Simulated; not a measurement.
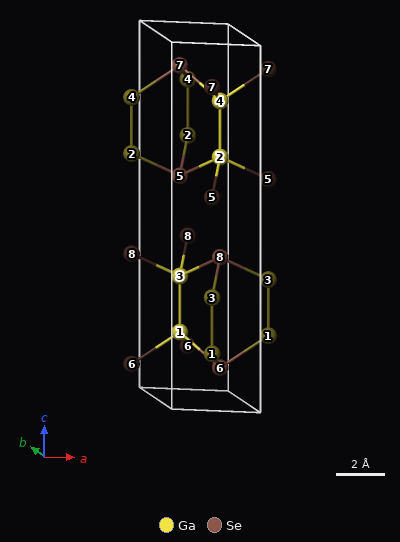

Fig. 1: The input geometry (ball-and-stick view of the cell of the calculation, seen slightly off an axis; neighbours outside the cell are drawn fainter; atoms are numbered from 1 in the order of the input).

**Run report: GaSe, band-structure calculation (part 1 of 2)**

- system: GaSe (P6₃/mmc, 8 atoms in the cell)
- method: DFT HSE06, scalar-relativistic, plane waves, PAW, no spin polarisation (unnamed code)

The structure derives from an entry of the Crystallography Open Database. Figures and captions count atoms from 1; the log counts them from 0 in places.

**What the program printed**
```
Warning: output.stress: scf.convergence.dr2_threshold = 1e-7 eV (the SCF's general default) is looser than the 8e-10 eV advised for a printed stress (1e-10 eV for each atom of the cell: 8). What an SCF threshold leaves in a stress goes as its square root, and in the free energy as the threshold itself, and one threshold admits the most on a small cell: of the crystals measured, under no hybrid functional and no lock of the moments, on runs that ended without the residual-converged pass, on stresses that held no estimate of that error, the worst erred by over 100 MPa in a component at 1e-7 eV an atom and by under 5 at 1e-10. Set scf.convergence.dr2_threshold to 8e-10 eV or tighter. The threshold is an SCF's pass mark: one that does not reach it within its budget of iterations ends unconverged, or closes short of it on a stop that the run arms, and scf.convergence.dr2_threshold's page says what that costs each kind of run
Warning: output.stress: scf.exx.energy_threshold = 1e-6 eV is looser than the 8e-8 eV advised for a stress under a hybrid functional (1e-8 eV for each atom of the cell: 8). Every SCF of the exchange loop can meet its threshold on dr2 while the loop round them stops early: no threshold on dr2 bounds what that leaves in the stress. Set scf.exx.energy_threshold to 8e-8 eV or tighter. The threshold is the loop's pass mark: a loop that does not reach it within its budget of cycles ends unconverged, and scf.exx.energy_threshold's page has the law
Engine: dft, x86_64-unknown-linux-gnu
Pseudopotentials: kind: paw
Pseudopotential: Ga, paw, valence charge 13, recommended cutoff 420 eV (normal), Ga.paw
Pseudopotential: Se, paw, valence charge 16, recommended cutoff 420 eV (normal), Se.paw
Functional definition: HSE06
  parameter a = 0.25
  parameter omega = 0.11/bohr
  exchange = pbe_x - a*pbe_x_sr(omega) + a*exact_x_sr(omega)
  correlation = pbe_c
Crystal: 8 atoms, lattice volume = 196.459 Å³
Basis set: ecut = 420 eV, 3893 PW (Γ), exchange–correlation on 54×54×216 points (8 copies of the dense FFT grid, shifted against one another)
Bands: 70, of which v1, the nominal top of the filled ones, is band 58 counted from 1 (57 counted from 0)
Symmetry: 24 space group operations
Space group: P63/mmc (ITA 194), of the structure as read, at distance tolerance 5.8e-5 Å
k-points: 14 of 72
Non-local potential: Ga, projectors of the file, l = 0: 2, l = 1: 2, l = 2: 3, l = 3: 1
Non-local potential: Se, projectors of the file, l = 0: 2, l = 1: 2, l = 2: 3, l = 3: 1
PAW form: soft (Blöchl's): semilocal exchange-correlation on the pseudo side does not see the compensation charge
PAW frozen core: Ga, regenerated for the run's functional, and the local potential with it (the file was generated under x = pbe(κ = 0.804, μ = 0.2195149727645171), c = pbe(β = 0.06672455060314922))
PAW frozen core: Se, regenerated for the run's functional, and the local potential with it (the file was generated under x = pbe(κ = 0.804, μ = 0.2195149727645171), c = pbe(β = 0.06672455060314922))
PAW one-centre angular grid: Ga, 590 points (default); XC on 64 Gauss nodes
PAW one-centre angular grid: Se, 590 points (default); XC on 64 Gauss nodes
Initial density: superposition of atomic densities (neutral atoms: chi_scale 0, normalization atom), corrected by the library's trained network
Initial wavefunctions: pseudopotential atomic-orbital guess
Functional: x = pbe(κ = 0.804, μ = 0.2195149727645171), c = pbe(β = 0.06672455060314922), warm-up for x = pbe(κ = 0.804, μ = 0.2195149727645171) + 0.25 (exact − pbe) at short range (hse, ω = 0.20786987370883472 Å⁻¹), c = pbe(β = 0.06672455060314922); HSE06 as pw.x's `hse` composes it (authors' and Libxc's form: `xc: wpbeh`)
SCF iter   1: F=—  HF=-37013.006756 eV  |F-HF|=—  |Δ(HF+E_count)|=         —  Δρ=1.30e-3  dr2=2.50e-3  ethr=1.77e-3  ⟨swp⟩=6.4  Hψ=3760  notcnv=0
preconditioner: auto → none  [insulator: Δε(μ)=0.866 eV  Ē_g=14.603 eV  σ=0.020 eV  W_gap=1.00  n_scr=66 (ndim 8)  ℏωp=23.1 eV  f_vac=0.096  D(μ)=0.00/eV (n_scr^D=0)]
SCF iter   2: F=—  HF=-37013.007717 eV  |F-HF|=—  |Δ(HF+E_count)|=   9.61e-4  Δρ=5.62e-4  dr2=7.56e-4  ethr=2.16e-6  ⟨swp⟩=4.1  Hψ=3310  notcnv=0  defer=1
SCF iter   3: F=—  HF=-37013.008010 eV  |F-HF|=—  |Δ(HF+E_count)|=   2.93e-4  Δρ=3.44e-4  dr2=8.59e-4  ethr=6.52e-7  ⟨swp⟩=3.9  Hψ=2297  notcnv=0  defer=1
iter 4 solved again at ethr=3.35e-8 eV; its pass at ethr=6.52e-7 eV (dr2=3.89e-5 eV) is discarded
SCF iter   4: F=-37013.007962 eV  HF=-37013.007927 eV  |F-HF|=3.51e-5  |Δ(HF+E_count)|=   8.33e-5  Δρ=1.62e-4  dr2=3.99e-5  ethr=3.35e-8  ⟨swp⟩=3.1  Hψ=3814  notcnv=0  defer=1
SCF 1 stopped early in 4 iterations: F = -37013.007962 eV  dr2 = 3.99e-5
  greatest PAW one-centre occupation: 1.000 electrons in one spin orbital (limit 2), on the Se atom at site 6 (counted from 0), in its partial waves of l = 2
Initial density: handed on by an earlier stage of this run
Initial wavefunctions: those handed on with the density
Functional: x = pbe(κ = 0.804, μ = 0.2195149727645171) + 0.25 (exact − pbe) at short range (hse, ω = 0.20786987370883472 Å⁻¹), c = pbe(β = 0.06672455060314922); HSE06 as pw.x's `hse` composes it (authors' and Libxc's form: `xc: wpbeh`)
Exchange kernel: α = 0.2500, screened, ω = 0.2079 Å⁻¹, Wigner–Seitz truncation, v(0) = 1046.5820 eV·Å³, q-mesh 6×6×2, nearest image of the exchange supercell L = 22.62 Å, pair-density grid 15×15×72, without the augmentation charges, whose exchange is taken in its separable form by FFT convolution over the k-point mesh (sized by the pseudopotential files, 24×24×108 at the most), smooth part of the exact exchange by density-matrix convolution
Frozen-core exchange: fock
SCF iter   1: F=—  HF=-37021.265176 eV  |F-HF|=—  |Δ(HF+E_count)|=         —  Δρ=1.21e-2  dr2=1.41e-1  ethr=3.44e-7  ⟨swp⟩=7.7  Hψ=5056  notcnv=0
preconditioner: auto → none  [insulator: Δε(μ)=1.667 eV  Ē_g=17.244 eV  σ=0.020 eV  W_gap=1.00  n_scr=66 (ndim 8)  ℏωp=23.1 eV  f_vac=0.093  D(μ)=0.00/eV (n_scr^D=0)]
SCF iter   2: F=—  HF=-37021.193754 eV  |F-HF|=—  |Δ(HF+E_count)|=   7.14e-2  Δρ=3.03e-3  dr2=4.57e-2  ethr=3.44e-7  ⟨swp⟩=5.0  Hψ=3991  notcnv=0
SCF iter   3: F=—  HF=-37021.189723 eV  |F-HF|=—  |Δ(HF+E_count)|=   4.03e-3  Δρ=2.12e-3  dr2=2.16e-2  ethr=3.44e-7  ⟨swp⟩=5.0  Hψ=3763  notcnv=0
SCF iter   4: F=—  HF=-37021.225727 eV  |F-HF|=—  |Δ(HF+E_count)|=   3.60e-2  Δρ=2.61e-3  dr2=5.96e-3  ethr=3.44e-7  ⟨swp⟩=4.5  Hψ=3771  notcnv=0
SCF iter   5: F=—  HF=-37021.224561 eV  |F-HF|=—  |Δ(HF+E_count)|=   1.17e-3  Δρ=1.33e-3  dr2=1.62e-3  ethr=3.44e-7  ⟨swp⟩=4.0  Hψ=2468  notcnv=0
SCF iter   6: F=—  HF=-37021.224101 eV  |F-HF|=—  |Δ(HF+E_count)|=   4.60e-4  Δρ=2.76e-4  dr2=1.71e-4  ethr=3.44e-7  ⟨swp⟩=4.0  Hψ=2548  notcnv=0
SCF iter   7: F=—  HF=-37021.225071 eV  |F-HF|=—  |Δ(HF+E_count)|=   9.69e-4  Δρ=2.00e-4  dr2=2.82e-4  ethr=4.66e-8  ⟨swp⟩=5.1  Hψ=2749  notcnv=0
SCF iter   8: F=-37021.225002 eV  HF=-37021.225004 eV  |F-HF|=2.30e-6  |Δ(HF+E_count)|=   6.67e-5  Δρ=2.32e-5  dr2=6.38e-6  ethr=4.66e-8  ⟨swp⟩=4.0  Hψ=2359  notcnv=0
SCF 2 stopped early in 8 iterations: F = -37021.225002 eV  dr2 = 6.38e-6
  Residual-converged pass: ⟨swp⟩=4.0  Hψ=2965  notcnv=0  max |occ|·‖R‖ = 6.3e-6 eV (tolerance 6.7e-6 eV)  dr2=6.21e-6  dr2_onsite=3.65e-7  max |Δocc| = 0.0e0
  greatest PAW one-centre occupation: 1.000 electrons in one spin orbital (limit 2), on the Se atom at site 7 (counted from 0), in its partial waves of l = 2
hybrid outer 1: dexx = +4.283e-2 eV, tail = 2.98e-4 eV
Exchange kernel: α = 0.2500, screened, ω = 0.2079 Å⁻¹, Wigner–Seitz truncation, v(0) = 1046.5820 eV·Å³, q-mesh 6×6×2, nearest image of the exchange supercell L = 22.62 Å, pair-density grid 15×15×72, without the augmentation charges, whose exchange is taken in its separable form by FFT convolution over the k-point mesh (sized by the pseudopotential files, 24×24×108 at the most), smooth part of the exact exchange by density-matrix convolution
Frozen-core exchange: fock
SCF iter   1: F=—  HF=-37021.225093 eV  |F-HF|=—  |Δ(HF+E_count)|=         —  Δρ=7.43e-5  dr2=2.39e-5  ethr=1.28e-6  ⟨swp⟩=4.4  Hψ=2135  notcnv=0
preconditioner: auto → none  [insulator: Δε(μ)=1.742 eV  Ē_g=17.093 eV  σ=0.020 eV  W_gap=1.00  n_scr=66 (ndim 8)  ℏωp=23.1 eV  f_vac=0.094  D(μ)=0.00/eV (n_scr^D=0)]
SCF iter   2: F=—  HF=-37021.225093 eV  |F-HF|=—  |Δ(HF+E_count)|=   3.62e-7  Δρ=2.99e-5  dr2=1.58e-6  ethr=1.84e-8  ⟨swp⟩=4.0  Hψ=2774  notcnv=0
SCF iter   3: F=—  HF=-37021.225096 eV  |F-HF|=—  |Δ(HF+E_count)|=   3.18e-6  Δρ=1.34e-5  dr2=2.97e-7  ethr=9.44e-10  ⟨swp⟩=4.1  Hψ=3015  notcnv=0
SCF iter   4: F=—  HF=-37021.225096 eV  |F-HF|=—  |Δ(HF+E_count)|=   1.08e-7  Δρ=1.89e-6  dr2=1.87e-8  ethr=2.06e-10  ⟨swp⟩=3.0  Hψ=2298  notcnv=0
SCF iter   5: F=—  HF=-37021.225096 eV  |F-HF|=—  |Δ(HF+E_count)|=   4.91e-8  Δρ=1.54e-6  dr2=5.16e-9  ethr=1.07e-11  ⟨swp⟩=4.4  Hψ=2925  notcnv=0
SCF iter   6: F=-37021.225096 eV  HF=-37021.225096 eV  |F-HF|=8.73e-10  |Δ(HF+E_count)|=   4.29e-9  Δρ=6.24e-7  dr2=7.47e-10  ethr=3.92e-12  ⟨swp⟩=4.0  Hψ=2683  notcnv=0
SCF 3 converged in 6 iterations: F = -37021.225096 eV  dr2 = 7.47e-10
  Residual-converged pass: ⟨swp⟩=2.5  Hψ=1587  notcnv=0  max |occ|·‖R‖ = 8.8e-7 eV (tolerance 8.9e-7 eV)  dr2=7.39e-10  dr2_onsite=1.48e-9  max |Δocc| = 0.0e0
hybrid outer 2: dexx = +3.945e-6 eV, tail = 1.43e-7 eV, Δε = 3.07e-3 eV (about 1.08e-4 eV left of the loop's levels), ΔF = 2.90e-3 eV/Å (tail 1.08e-3)
Exchange kernel: α = 0.2500, screened, ω = 0.2079 Å⁻¹, Wigner–Seitz truncation, v(0) = 1046.5820 eV·Å³, q-mesh 6×6×2, nearest image of the exchange supercell L = 22.62 Å, pair-density grid 15×15×72, without the augmentation charges, whose exchange is taken in its separable form by FFT convolution over the k-point mesh (sized by the pseudopotential files, 24×24×108 at the most), smooth part of the exact exchange by density-matrix convolution
Frozen-core exchange: fock
SCF iter   1: F=—  HF=-37021.225096 eV  |F-HF|=—  |Δ(HF+E_count)|=         —  Δρ=2.18e-6  dr2=7.77e-9  ethr=6.16e-10  ⟨swp⟩=6.4  Hψ=2256  notcnv=0
preconditioner: auto → none  [insulator: Δε(μ)=1.743 eV  Ē_g=17.093 eV  σ=0.020 eV  W_gap=1.00  n_scr=66 (ndim 8)  ℏωp=23.1 eV  f_vac=0.094  D(μ)=0.00/eV (n_scr^D=0)]
SCF iter   2: F=-37021.225096 eV  HF=-37021.225096 eV  |F-HF|=2.47e-10  |Δ(HF+E_count)|=  8.00e-10  Δρ=6.60e-7  dr2=8.38e-10  ethr=4.80e-12  ⟨swp⟩=4.0  Hψ=3159  notcnv=0
SCF 4 converged in 2 iterations: F = -37021.225096 eV  dr2 = 8.38e-10
  Residual-converged pass: ⟨swp⟩=2.0  Hψ=1217  notcnv=0  max |occ|·‖R‖ = 1.5e-6 eV (tolerance 1.5e-6 eV)  dr2=8.38e-10  dr2_onsite=8.12e-10  max |Δocc| = 0.0e0
```

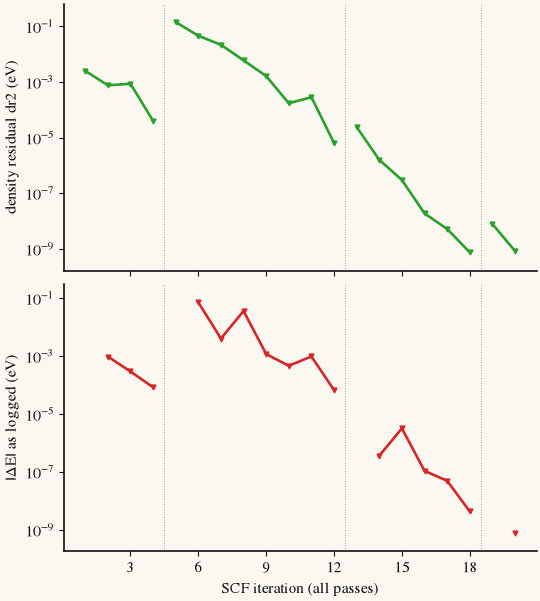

Fig. 2: Convergence of the self-consistent field: density residual dr2 and size of the energy change against the SCF iteration. The run starts with a semilocal functional; after that each stretch between dotted lines is one SCF of the hybrid functional between two exact rebuilds of the exchange operator by the outer loop. Early passes are stopped at a loose threshold. The passes take 4, 8, 6 and 2 iterations.

```
hybrid outer 3: dexx = +1.880e-9 eV, tail = 3.34e-9 eV, Δε = 7.69e-5 eV (about 2.08e-5 eV left of the loop's levels), ΔF = 3.10e-4 eV/Å (tail 3.03e-4)
NSCF: frozen V_eff on 39 k-points
hybrid SCF converged: 3 outer / 16 inner (+4 warm-up), last move |dexx| = 1.88e-9 eV, tail = 3.34e-9 eV
Stability not checked: this state was not tested for a lower state beside it, because the functional holds exact exchange (a hybrid, or Hartree-Fock), whose exchange loop this test does not read (fock_operator; see scf.lower_state_search)
Free energy (F): -37021.225096 eV
Frozen-core exchange: fock
Harris-Foulkes:  -37021.225096 eV  (|F-HF|=2.47e-10)
Internal energy: -37021.225096 eV  (E = F + TS)
E sigma→0 (E₀):  -37021.225096 eV
Fermi energy:    7.788195 eV
--- Per-component energies (eV) ---
  E_band       = -2190.622317
  E_kinetic    = 928.996582
  E_local      = -18802.665820  (includes V_loc(G=0)·N_el)
  E_nonlocal   = -680.903352
  E_hartree    = 9051.955238
  E_xc         = -555.760127
  E_vxc        = -498.915406  (∫ρ·V_xc dr)
  E_exx        = -465.306103  (= α·E_x^exact, valence–valence)
  E_paw        = -15278.694002  (= ΣΔE_a)
  E_vpaw       = -310.427890  (= ΣTr[D̂ρ^β])
  E_aug_tail   = -0.002801  (compensation charges beyond the density's cutoff)
  E_ewald      = -11215.009775
  E_core_change = -3.834935  (= ΣΔE_core)
  E_smearing   = -0.000000  (= −TS)
  E_closure    = -0.000000  (closes the sum)
  Σ components = -37021.225096   (vs F -37021.225096, Δ=0.00e0)
--- Forces (eV/Å), atoms counted from 1 ---
  atom   1  Ga     0.00000000     0.00000000    -0.23401060
  atom   2  Ga    -0.00000000    -0.00000000    -0.23401060
  atom   3  Ga     0.00000000     0.00000000     0.23401060
  atom   4  Ga    -0.00000000    -0.00000000     0.23401060
  atom   5  Se     0.00000000     0.00000000     0.30436627
  atom   6  Se    -0.00000000    -0.00000000     0.30436627
  atom   7  Se     0.00000000     0.00000000    -0.30436627
  atom   8  Se    -0.00000000    -0.00000000    -0.30436627
  max |Σ_I F_I| component: 2.78e-17 eV/Å
--- Stress (GPa, compression-positive) ---
        0.044076       0.000000       0.000000
       -0.000000       0.044076       0.000000
        0.000000       0.000000       0.557790
  P = ⅓ Tr σ = 0.2153 GPa (2.153 kbar)
--- Band table (eV; the first three rows and the last of 14) ---
```
